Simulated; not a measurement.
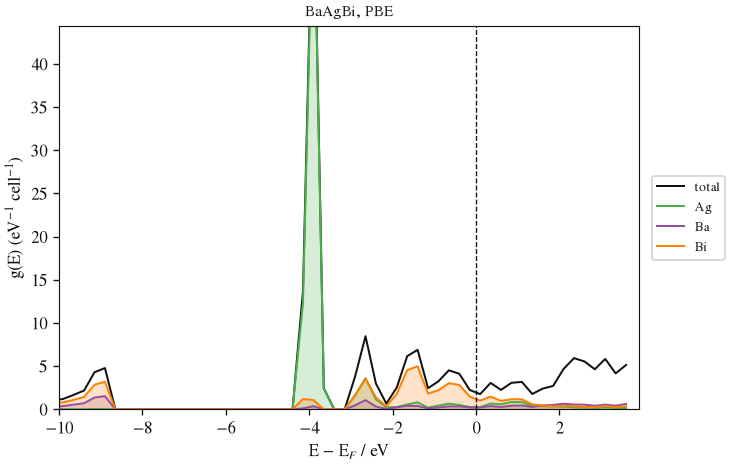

Density of states. Energies are counted from the Fermi level. The partial curves are projected on Löwdin-orthogonalised atomic shells; they sum to less than the total at higher energies, where shells without a projector contribute.

The input:

```
crystal:
  lattice:
    - [2.458871, 4.258886, 0.0]
    - [-2.458871, 4.258886, 0.0]
    - [0.0, 0.0, 9.080896]
  atoms:
    - { symbol: Bi, position: [0.3333, 0.3334, 0.75] }
    - { symbol: Bi, position: [0.6666, 0.6667, 0.25] }
    - { symbol: Ba, position: [0.3333, 0.3334, 0.25] }
    - { symbol: Ba, position: [0.6666, 0.6667, 0.75] }
    - { symbol: Ag, position: [0.0, 0.0, 0.0] }
    - { symbol: Ag, position: [0.0, 0.0, 0.5] }
  symmetry: { tolerance: 0.0003 }
kpoints:
  mp_grid: { grid: [8, 8, 4], shift: [0, 0, 0] }
  band_path:
    path:
      - [0.0, 0.0, 0.0]
      - [0.49999995, -2.1e-07, 0.0]
      - [0.66666646, 0.33333303, 0.0]
      - [0.0, 0.0, 0.0]
      - [0.0, 0.0, 0.5]
      - [0.49999995, -2.1e-07, 0.5]
      - [0.66666646, 0.33333303, 0.5]
      - [0.0, 0.0, 0.5]
      - [0.49999995, -2.1e-07, 0.5]
      - [0.49999995, -2.1e-07, 0.0]
      - [0.66666646, 0.33333303, 0.5]
    npoints: 6
magnetization:
  spin_polarized: false
scf:
  occupations: { method: fermi_dirac }
  lower_state_search: "off"
  max_iter: 200
hamiltonian:
  pseudopotentials: { kind: paw }
  xc: pbe
basis:
  ecutwfc: 420
  fft_grid_basis: typed
output:
  forces: true
  stress: true
  eigenvalues: true
  bader: true
  populations: true
  elf: true
  write_potential: true
  volumetric_format: npy
  dos:
    e_range: [-12, 8]
    de: 0.05
    projected: { site_lists: { Ag: [Ag], Ba: [Ba], Bi: [Bi] } }
checkpoint:
  read: saved_state
```

**Metal or insulator, and how many states lie at the Fermi level?**

It is a metal. The density of states at the Fermi level is about 2 per eV and cell (mean within 0.25 eV), or 0.33 per atom.

**What carries the states at the Fermi level?**

By projected weight, the states within 0.3 eV of the Fermi level are Bi (70 %), Ag (15 %) and Ba (10 %).

The cell is at 13 GPa in this functional. Spin-orbit coupling is left out, which matters for Bi.

The run behind this (6 atoms in its input) took 96 s (wall time) on one thread (processor not recorded). The program was a development build.
